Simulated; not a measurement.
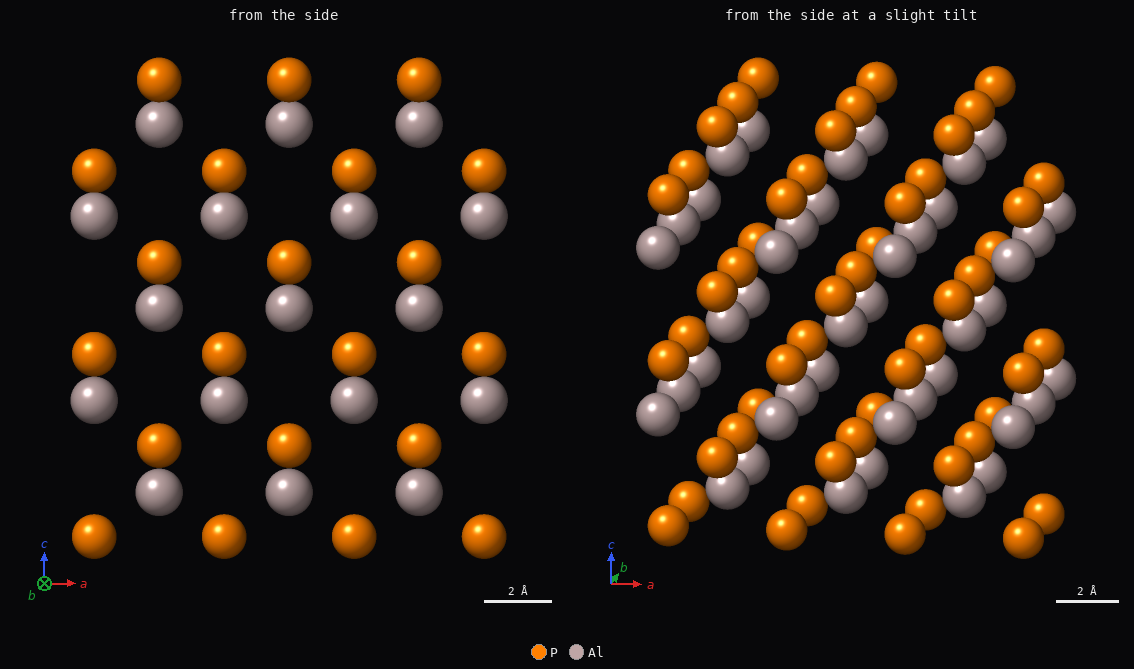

A spheres-only picture of a periodic slab, seen from the side and from the side at a slight tilt. The surface normal points up in side views; the vacuum is left out. 3×2 cells are drawn in the plane, with atoms at the edges repeated.

The cell holds 5 Al, 6 P. The slab was cut from bulk AlP (F-43m).

Are the two faces alike, and what ends them?

Answer. The top face ends in P, the bottom face in P. The two faces are alike.

What height do the atoms span?

Answer. About 14 Å from the lowest to the highest atom.

Give the sequence of planes from the top.

Answer. Eleven planes: P / Al / P / Al / P / Al / P / Al / P / Al / P.

Give the Miller indices of the face.

Answer. (1 0 0).

The model was built from a structure as deposited in the Crystallography Open Database, from which, or from its relaxed cell, a slab was cut. The atoms were relaxed in a fixed cell with the program, DFT PBE, scalar-relativistic, plane waves, PAW.

Cost: the PBE relaxation behind this (11 atoms in its input) needed 2.2 min of wall time on one thread of Arm Neoverse V1, with a peak memory of 0.58 GiB. The host was shared, so the time is rough. The program was a development build.
